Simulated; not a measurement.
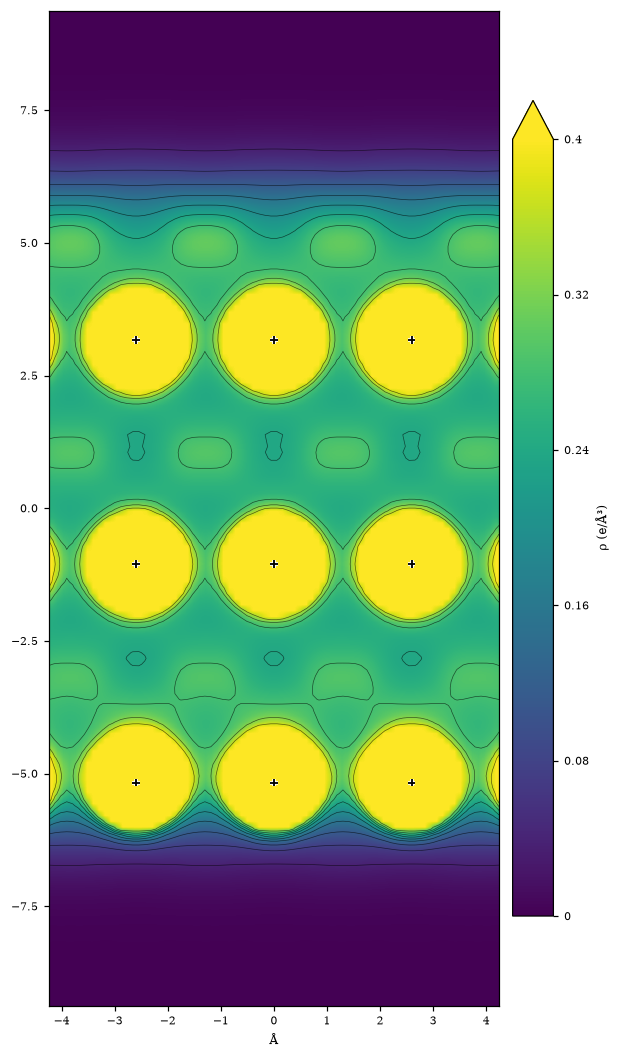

The valence pseudo-density on a plane through atoms (crosses mark nuclei in the plane).

These are results of an electronic-structure code, DFT PBE, scalar-relativistic, plane waves, PAW, not measurements.

Candidates:
A. V (slab), a = 2.60 Å, b = 2.60 Å, c = 25.60 Å, α = 90.00°, β = 90.00°, γ = 109.47°. Computed without spin polarisation.
B. FeCo₃, a = 2.50 Å, b = 2.50 Å, c = 7.14 Å, α = 90.00°, β = 90.00°, γ = 90.00°. Space group P4/mmm; a structure from a database of computed crystals, not necessarily the ambient phase; spin-polarised.
C. Si, a = 5.47 Å, b = 5.47 Å, c = 5.47 Å, α = 90.00°, β = 90.00°, γ = 90.00°. Space group Fd-3m.

Question: Which system is this?

Answer: Candidate A: V on the (100) plane of the calculation cell, a cut from vacuum to vacuum, which holds V. V–V (2.60 Å): the density is about 0.3 e/Å³ at the midpoint.

Wall time of the runs, where recorded: PBE cell relaxation (2 atoms), 8.6 s on one thread of Arm Neoverse N1; PBE relaxation (6 atoms), 1.8 min on 4 threads of Arm Neoverse V1. Each time covers all that its run computed. The hosts were shared, and the program was a development build.
